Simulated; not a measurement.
TiO: single-point calculation (part 1 of 2)

- system: TiO (Pm-3m, 6 atoms in the cell)
- method: DFT r2SCAN, scalar-relativistic, plane waves, PAW, spin-polarised

The structure derives from a Materials Project entry. It belongs to a series of runs on one base structure; here: volume fm: 0.86 V/V0. Figures and captions count atoms from 1; the log counts them from 0 in places.

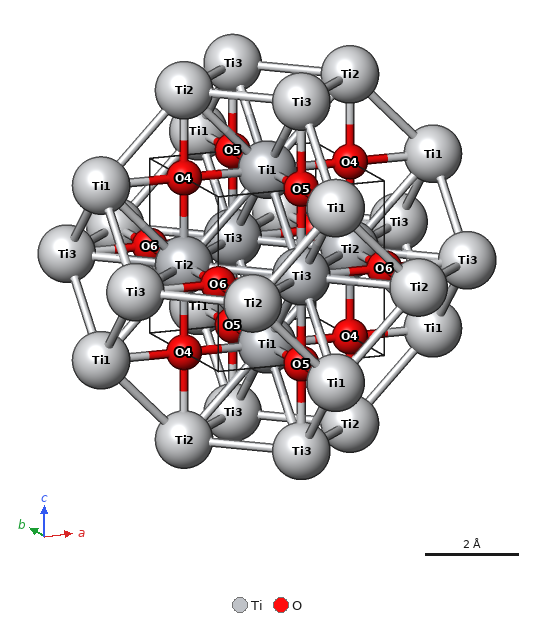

Fig. 1: The structure as given in the input (ball-and-stick view of the cell of the calculation, seen slightly off an axis; neighbours outside the cell are drawn fainter; atoms are numbered from 1 in the order of the input). An atom can appear more than once, as a periodic image. Near neighbours in the periodic cell (some may lie outside the picture): Ti has 4 O at 1.94 Å and 8 Ti at 2.75 Å; O has 4 Ti at 1.94 Å.

Results in brief:

- outcome: converged
- space group (tolerance 0.01 Å): Pm-3m (221)
- electrons treated: 54
- free energy: −9226.2221 eV
- Fermi energy: 15.587 eV
- gap on the k-point mesh: none (metallic)
- net moment of the cell: 0.31 μB
- integrated absolute moment: 0.32 μB
- pressure: 37.61 GPa
- largest force (length of the vector): under 0.001 eV/Å
- hardware: 1 thread of Intel Xeon @ 2.50GHz (Skylake/Cascade Lake), 189 GiB of memory available, shared host
- wall time: 5.5 min
- peak memory: 0.81 GiB

Remarks:

The electronic state found may not be the lowest one. Warnings of the run: no lower state was ruled out. The cell is under a pressure of 38 GPa at this level, so it is not at its volume of zero pressure.

The input:
```yaml
crystal:
  lattice:
    - [3.8862927068, 0.0, 0.0]
    - [0.0, 3.8862927068, 0.0]
    - [0.0, 0.0, 3.8862927068]
  atoms:
    - { symbol: Ti, position: [0.5, 0.5, 0.0], spin: 1.0 }
    - { symbol: Ti, position: [0.0, 0.5, 0.5] }
    - { symbol: Ti, position: [0.5, 0.0, 0.5] }
    - { symbol: O, position: [0.0, 0.5, 0.0] }
    - { symbol: O, position: [0.5, 0.0, 0.0] }
    - { symbol: O, position: [0.0, 0.0, 0.5] }
basis:
  ecutwfc: 500
kpoints:
  mp_grid: { grid: [10, 10, 10] }
hamiltonian:
  xc: r2scan
scf:
  occupations: { method: gaussian, width: 0.1 }
  lower_state_search: "off"
output:
  forces: true
  stress: true
  eigenvalues: true
  populations: true
  write_density: true
  write_potential: true
  elf: true
  volumetric_format: npy
magnetization:
  spin_polarized: true
```

Command:
```bash
dft run input.yaml --threads 1 --pin off --max-ram 2560MiB --backend cpu --events-out ev --progress --plain --runs-dir out
```

What the program printed:
```
Engine: dft, x86_64-unknown-linux-gnu
Pseudopotentials: kind: paw
Pseudopotential: Ti, paw, valence charge 12, recommended cutoff 500 eV (meta_gga), Ti.paw
Pseudopotential: O, paw, valence charge 6, recommended cutoff 500 eV (meta_gga), O.paw
Functional definition: r2SCAN
  parameter k0 = 0.174
  parameter k1 = 0.065
  parameter a1 = 4.9479
  exchange = r2scan_x(k0 = k0, k1 = k1, a1 = a1)
  correlation = r2scan_c
Crystal: 6 atoms, lattice volume = 58.696 Å³
Basis set: ecut = 500 eV, 1503 PW (Γ), exchange–correlation on 120×120×120 points (64 copies of the dense FFT grid, shifted against one another)
Bands: 34, of which v1, the nominal top of the filled ones, is band 27 counted from 1 (26 counted from 0)
Symmetry: 16 space group operations
Space group: P4/mmm (ITA 123), of the structure as read, at distance tolerance 3.9e-5 Å
Magnetic group: BNS 123.339 (UNI 999), of the structure as read, at distance tolerance 3.9e-5 Å
k-points: 126 of 1000
Non-local potential: Ti, projectors of the file, l = 0: 3, l = 1: 2, l = 2: 3, l = 3: 1
Non-local potential: O, projectors of the file, l = 0: 2, l = 1: 2, l = 2: 1
PAW form: soft (Blöchl's): semilocal exchange-correlation on the pseudo side does not see the compensation charge
PAW frozen core: Ti, regenerated for the run's functional (the file was generated under x = pbe(κ = 0.804, μ = 0.2195149727645171), c = pbe(β = 0.06672455060314922))
PAW frozen core: O, regenerated for the run's functional (the file was generated under x = pbe(κ = 0.804, μ = 0.2195149727645171), c = pbe(β = 0.06672455060314922))
PAW one-centre angular grid: Ti, 590 points (default); XC on 160 Gauss nodes
PAW one-centre angular grid: O, 302 points (default); XC on 160 Gauss nodes
Initial density: superposition of atomic densities (chi_scale 0.1, normalization cell, long waves kept (reshape's long-wave potential 0.02 eV rms))
Starting moments: Σ|m| = 1 μB on 1 of 6 sites
Initial wavefunctions: pseudopotential atomic-orbital guess
Functional: x = r2scan, c = r2scan; τ floored in thin density (d = 2e-4 eV/Å³)
```
